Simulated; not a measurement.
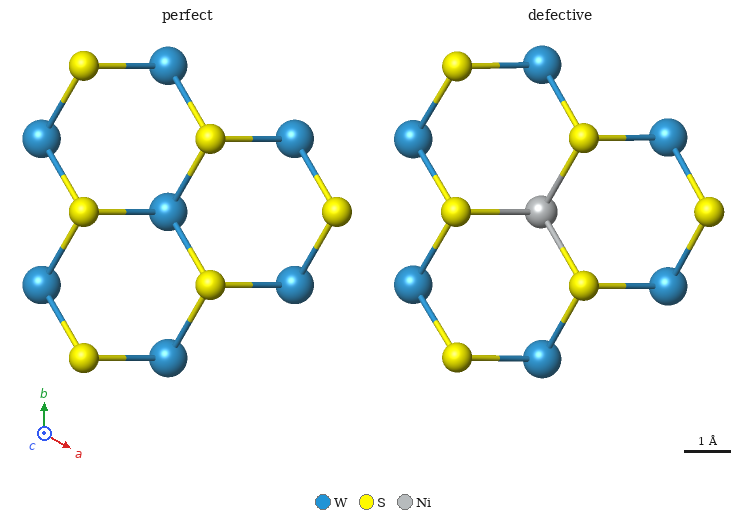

Left: perfect WS₂. Right: the same region with one point defect, after relaxing the atoms in a supercell of 48 sites. A ball-and-stick model of the atoms within 4.6 Å of one point, in a slice 4.2 Å thick across the line of sight, seen along the c axis.

These are results of DFT PBE, scalar-relativistic, plane waves, PAW, not measurements. Set-up: plane-wave cutoff 420 eV; k-point mesh 2 × 2 × 2; occupations gaussian; smearing width 0.01 eV; mesh shifted by (0.5, 0.5, 0.5); collinear spin. The cell is small and the k-mesh coarse, so the numbers are rough. A uniform background neutralises the charged cell. The axes drawn are those of the host's conventional cell.

Q: Which defect is it?

A: A tungsten atom is replaced by nickel.

The charge state of the cell is +1.

Q: What does the relaxation do around it?

A: In the host the W atom has 6 S at 2.42 Å; the Ni atom ends with 6 S at 2.42 Å. Of the host's atoms, a sulfur atom moves furthest from its site, by 0.03 Å.

One of the runs behind this, the PBE single point (48 atoms in its input), took 14 s (wall time) on 4 threads of Intel Xeon Platinum 8559C (Emerald Rapids), with a peak memory of 2.7 GiB. The machine was shared, so the time is rough. The program was a development build.
